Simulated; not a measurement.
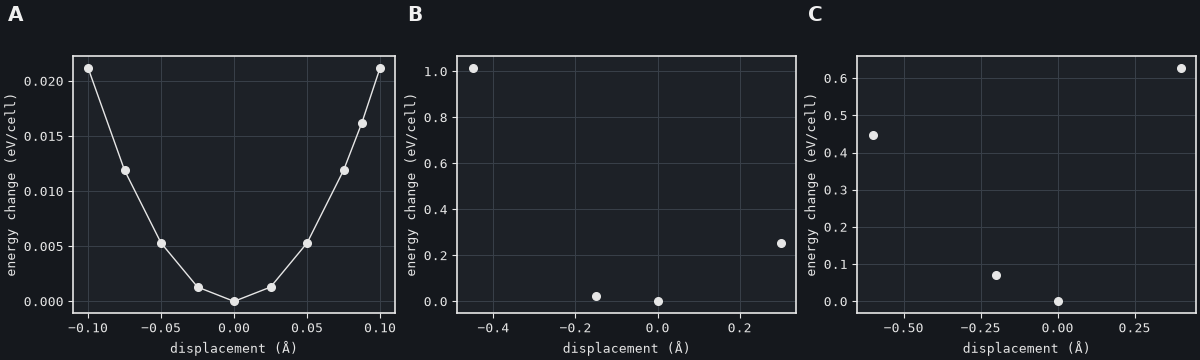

Each panel shows the energy change against displacement for one of these solids: SnSe, Pnma (No. 62), 28.3 Å³/atom, direction [0.98165, 0.0, -0.19068], moved atom 1; TiAl₃, I4/mmm (No. 139), 15.7 Å³/atom, direction [0.0, 0.0, 1.0], moved atom 2; TiO₂, P4_2/mnm (No. 136), 10.4 Å³/atom, direction [0.0, 0.0, 1.0], moved atom 1.

Computed with an electronic-structure code: one atom of a crystal moved along a line, all else fixed, by plane-wave density functional theory with PAW datasets, free energies less that of the undisturbed cell, pressure positive in compression; scalar-relativistic. Level: r2SCAN, no spin polarisation.

Match the panels to the solids.

A is TiAl₃ (energy change from 0.0000 eV/cell to 0.0212 eV/cell); B is TiO₂ (energy change from 0.00 eV/cell to 1.02 eV/cell); C is SnSe (energy change from 0.0000 eV/cell to 0.6279 eV/cell).

Cost: 14 of the runs behind this (r2SCAN single point; inputs of 4 to 8 atoms) took 28 s to 2.1 min of wall time each (median 79 s), on 1 to 2 threads of various AMD EPYC and Intel Xeon processors. The hosts were shared, so the times are rough. The program was a development build.
